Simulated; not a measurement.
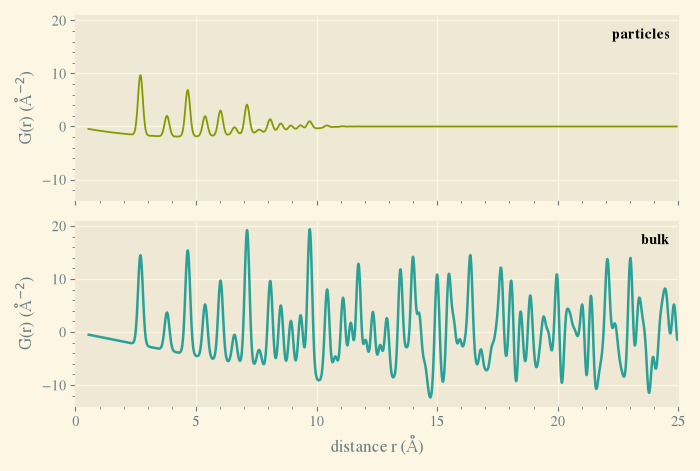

Simulated X-ray pair distribution function, G(r) = R(r)/r − 4πρ₀r, summed over the atomic distances of the structure with each pair weighted by the product of the atomic numbers (X-ray weights at Q = 0); every distance is a Gaussian of σ = 0.10 Å, for spherical particles of VIr₃ with the bulk structure: the bulk G(r) is multiplied by the envelope of a sphere of diameter D, 1 − 3r/2D + r³/2D³, with no surface relaxation. The number density is 0.0723 atoms per Å³. Basis of the simulation: the input geometry of an electronic-structure calculation (not necessarily at equilibrium).

Estimate the particle diameter.

Answer. About 12 Å (1.2 nm): the signal is half of the bulk amplitude at r ≈ 4.2 Å and vanishes at r = D, fading from view somewhat earlier.

Roughly how many atoms does one particle hold?

Answer. About 65 (number density 0.0723 Å⁻³ times πD³/6).

Time and hardware: the calculation behind this (4 atoms in its input) took 6 s (wall time) on 2 threads (processor not recorded). The program was a development build.
